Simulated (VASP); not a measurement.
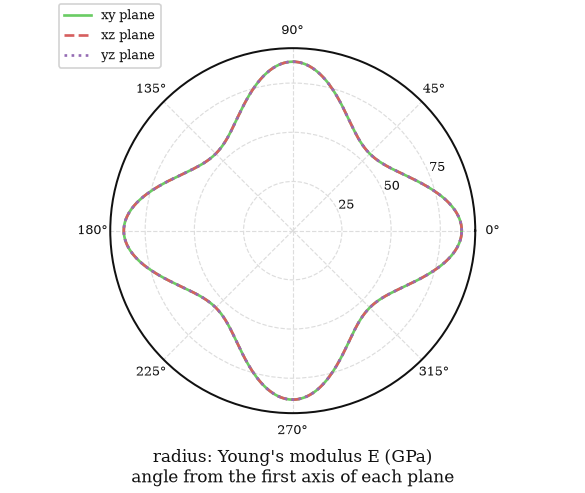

Plotted: Young's modulus as a function of direction in the xy, xz and yz planes.

Calculation (VASP 6.6.1): plane-wave DFT, no spin polarisation; elastic constants in Voigt order on the axes of the given cell. Level: PBE.

> For which of these solids was it computed?
A. BaS, Fm-3m (No. 225), 33.7 Å³/atom
B. YSb, Fm-3m (No. 225), 29.9 Å³/atom
C. InTe, Fm-3m (No. 225), 31.2 Å³/atom

A, BaS: E along x, y, z: 85.9, 85.9, 85.9 GPa. The others give: YSb, E along x, y, z: 135, 135, 135 GPa; InTe, E along x, y, z: 24.3, 24.3, 24.3 GPa.

Timing: 3 timed runs behind this (PBE elastic-constant; inputs of 2 atoms) needed 3.1 to 14 min of wall time each, on one MPI rank of various Intel Xeon processors. The hosts were shared with other jobs, which can slow a run.
